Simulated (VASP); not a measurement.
# Energy of PtTe along an even scaling of the cell

System: PtTe (4 atoms in the cell).
Method: Kohn-Sham DFT of a periodic cell, PBE, VASP PAW PBE potentials, recommended, no spin polarisation (VASP 6.6.1).

The 7 runs differ only in the geometry, by an even scaling of the cell at fixed fractional positions. The structure derives from an entry of the Crystallography Open Database.

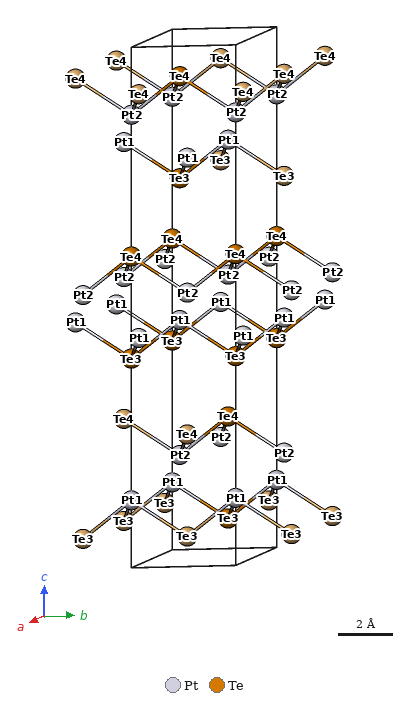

Figure 1. The structure of run 4 (ball-and-stick view of the cell 3 times as large as that of the calculation, set on its symmetry axes, seen slightly off an axis; neighbours outside the cell are drawn fainter; atoms are numbered from 1 in the order of the input).

## INCAR of run 4
```
  PREC = Accurate
  ENCUT = 520
  EDIFF = 1E-7
  ISMEAR = -1
  SIGMA = 0.05
  LREAL = False
  LASPH = True
  NELM = 100
  ALGO = Normal
  ISIF = 2
  LWAVE = False
  LCHARG = False
  GGA = PE
  NBANDS = 24
```

## KPOINTS of run 4
```
regular mesh
0
Gamma
  8 8 8
```

## POSCAR of run 4
```
TePt
1.0
    1.9815661262      1.1440577364      6.6610334788
   -1.9815661262      1.1440577364      6.6610334788
    0.0000000000     -2.2881154728      6.6610334788
Pt Te
2 2
Direct
    0.1296666667      0.1296666667      0.1296666667
    0.8703333333      0.8703333333      0.8703333333
    0.4020000000      0.4020000000      0.4020000000
    0.5980000000      0.5980000000      0.5980000000
```

Command:
```bash
cat potpaw_PBE.64/Pt/POTCAR potpaw_PBE.64/Te/POTCAR > POTCAR
mpirun -np 1 vasp_std > vasp.out
```

Run 5 has the same physical settings and fractional positions; its lattice vectors (Å) are:
```
   1.994689    1.151634    6.705148
  -1.994689    1.151634    6.705148
   0.000000   -2.303269    6.705148
```

## Results, with one run withheld

```tsv
run	volume per atom (Å³)	free energy per atom, from the lowest run given (meV)	pressure (GPa)
1	21.292	92.22	14.67
2	21.745	56.00	10.93
3	22.198	29.72	7.62
4	22.651	12.27	4.68
5	23.104	?	?
6	23.557	0.00	−0.24
7	24.010	3.51	−2.29
```

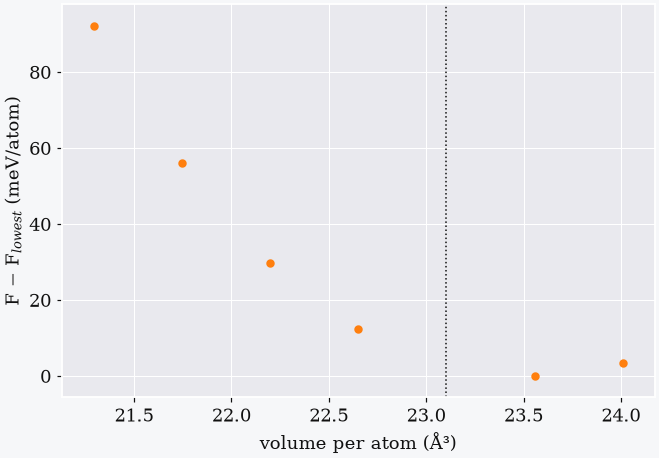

Figure 2. Free energy per atom of the runs given; the dotted line marks run 5.

Fit the runs given and predict run 5.

A cubic polynomial in V^(−2/3) (the Birch–Murnaghan form), fitted to the 6 runs given, misses them by under 0.01 meV per atom. With x = V^(−2/3) − 0.12532 Å⁻², it reads F = 15.76 + 9117 x + 1.3376e+06 x² + 6.1526e+06 x³ (meV per atom). At run 5 it gives 2.66 meV per atom, and the run itself gives 2.66. The slope of the fit gives a pressure −dF/dV of 2.12 GPa there, and the run prints 2.07 GPa. The fit has its minimum at 23.517 Å³ per atom, where V d²F/dV² gives 114 GPa. Cell shape and fractional positions are held, so this is the stiffness under even scaling; the relaxed bulk modulus wasn't computed and can be far lower in a crystal of layers, chains or molecules like this one.

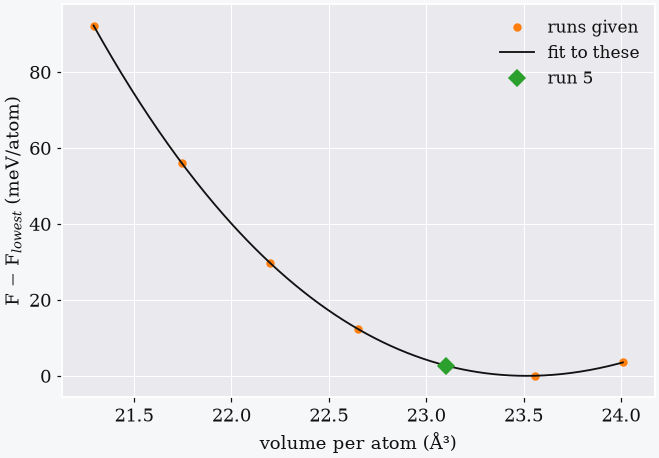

Figure 3. The fit and the withheld run.

## OSZICAR and lines of OUTCAR (run 5)
```
N       E                     dE             d eps       ncg     rms          rms(c)
DAV:   1     0.165719633849E+03    0.16572E+03   -0.14117E+04  3120   0.118E+03
DAV:   2    -0.135062662715E+02   -0.17923E+03   -0.16548E+03  3760   0.224E+02
DAV:   3    -0.203675121840E+02   -0.68612E+01   -0.67492E+01  3808   0.440E+01
DAV:   4    -0.204576252836E+02   -0.90113E-01   -0.90081E-01  3776   0.548E+00
DAV:   5    -0.204593257453E+02   -0.17005E-02   -0.17004E-02  3880   0.710E-01    0.153E+01
DAV:   6    -0.199774628861E+02    0.48186E+00   -0.14771E+00  3392   0.970E+00    0.882E+00
DAV:   7    -0.198831648744E+02    0.94298E-01   -0.26157E-01  3272   0.477E+00    0.304E+00
DAV:   8    -0.198454630656E+02    0.37702E-01   -0.11195E-01  3440   0.278E+00    0.955E-01
DAV:   9    -0.198456021390E+02   -0.13907E-03   -0.10693E-02  3704   0.609E-01    0.351E-01
DAV:  10    -0.198452075219E+02    0.39462E-03   -0.24452E-03  3544   0.321E-01    0.124E-01
DAV:  11    -0.198451785661E+02    0.28956E-04   -0.12033E-04  3720   0.600E-02    0.615E-02
DAV:  12    -0.198451818155E+02   -0.32494E-05   -0.14643E-05  3664   0.249E-02    0.428E-02
DAV:  13    -0.198451819917E+02   -0.17618E-06   -0.58380E-06  3400   0.168E-02    0.102E-02
DAV:  14    -0.198451818130E+02    0.17875E-06   -0.10384E-06  3824   0.543E-03    0.161E-03
DAV:  15    -0.198451817861E+02    0.26881E-07   -0.11769E-07  2344   0.235E-03
   1 F= -.19845182E+02 E0= -.19836425E+02  d E =-.175130E-01
[... from OUTCAR:]
  free energy    TOTEN  =       -19.84518179 eV
  energy without entropy =      -19.82766880  energy(sigma->0) =      -19.83642529
 E-fermi :   8.1717     XC(G=0): -10.7957     alpha+bet :-13.1798
  free  energy   TOTEN  =       -19.8451817861 eV
  energy  without entropy=      -19.8276687959  energy(sigma->0) =      -19.83642529
```

Notes: Spin–orbit coupling is left out, which matters for Pt.

Wall time of the runs with 4 atoms in the input: PBE single point, 4.8 min; PBE equation of state (6 runs), 4.4 to 6.5 min each. They ran on one MPI rank of Intel Xeon 6975P-C (Granite Rapids). Each time covers all that its run computed. The hosts were shared, so the times are rough.
